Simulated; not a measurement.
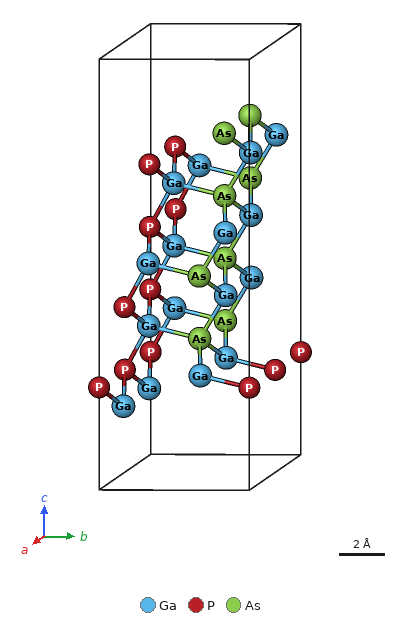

*The input geometry (ball-and-stick view of the 2 × 1 repeat of the cell, with the vacuum cut short, seen slightly off an axis). An atom can appear more than once, as a periodic image.*

**Ga₂AsP (charge +1): single-point calculation**

System: Ga₂AsP (slab, 16 atoms in the cell, total charge +1).
Method: DFT, PBEsol, plane waves, PAW.

The structure derives from a Materials Project entry.

**Input file**
```yaml
crystal:
  lattice:
    - [3.922159616, 0.0, 0.0]
    - [-1.961079808, 6.5078762738, 0.0]
    - [0.0, 0.0, 27.9537376651]
  atoms:
    - { symbol: Ga, position: [0.5417711572, 0.0835423144, 0.2683004359] }
    - { symbol: P, position: [9.01385e-05, 0.000180277, 0.3128601724] }
    - { symbol: Ga, position: [0.8218549758, 0.6437099515, 0.3275221443] }
    - { symbol: As, position: [0.2723494103, 0.5446988206, 0.3727255433] }
    - { symbol: Ga, position: [0.087173887, 0.174347774, 0.3879584428] }
    - { symbol: P, position: [0.5454928683, 0.0909857366, 0.4325181793] }
    - { symbol: Ga, position: [0.3672577056, 0.7345154111, 0.4471801513] }
    - { symbol: As, position: [0.8177521401, 0.6355042802, 0.4923835502] }
    - { symbol: Ga, position: [0.6325766168, 0.2651532336, 0.5076164498] }
    - { symbol: P, position: [0.0908955981, 0.1817911962, 0.5521761863] }
    - { symbol: Ga, position: [0.9126604354, 0.8253208707, 0.5668381582] }
    - { symbol: As, position: [0.3631548699, 0.7263097398, 0.6120415572] }
    - { symbol: Ga, position: [0.1779793466, 0.3559586932, 0.6272744567] }
    - { symbol: P, position: [0.6362983279, 0.2725966558, 0.6718341932] }
    - { symbol: Ga, position: [0.4580631652, 0.9161263303, 0.6864961651] }
    - { symbol: As, position: [0.9085575997, 0.8171151994, 0.7316995641] }
basis:
  ecutwfc: 420
kpoints:
  mp_grid: { grid: [6, 3, 1], shift: [0.5, 0.5, 0.0] }
hamiltonian:
  xc: pbesol
scf:
  occupations: { method: gaussian, width: 0.05 }
output:
  forces: true
  eigenvalues: true
  stress: true
efield:
  axis: 3
  dipole_correction: true
  ramp_width: 0.04
total_charge: 1
```

Command:
```bash
dft run input.yaml --threads 2 --pin off --max-ram 5120MiB --backend cpu --events-out ev --progress --plain --runs-dir out
```

**The program's output**
```
Error: efield: with total_charge ≠ 0 without external_charges — the saw-weighted dipole of a charged cell depends on the ramp position (the isolated-slab reference a dipole correction restores does not exist for a charged slab), so the field energy is ill-defined under the jellium convention; neutralise the cell or drop the efield: block, which crystal.periodic lets a charged slab do
```

**Outcome**

| quantity | value |
| --- | --- |
| outcome | refused by the program |
| hardware | 2 threads of Arm Neoverse V2, 24 GiB of memory available, shared host |

**What went wrong**

Settings chosen away from the usual ones: kpoints.mp_grid.shift set to [0.5, 0.5, 0.0]; total_charge set to 1; kpoints.mp_grid.grid set to [6, 3, 1] (from [7, 4, 1]). The program refused the input: “efield: with total_charge ≠ 0 without external_charges — the saw-weighted dipole of a charged cell depends on the ramp position (the isolated-slab reference a dipole correction restores does not exist for a charged slab), so the field energy is ill-defined under the jellium convention …”

Run time: the run behind this (16 atoms in its input) lasted 0.02 s of wall time on 2 threads of Arm Neoverse V2. The machine was shared with other jobs. The program was a development build.
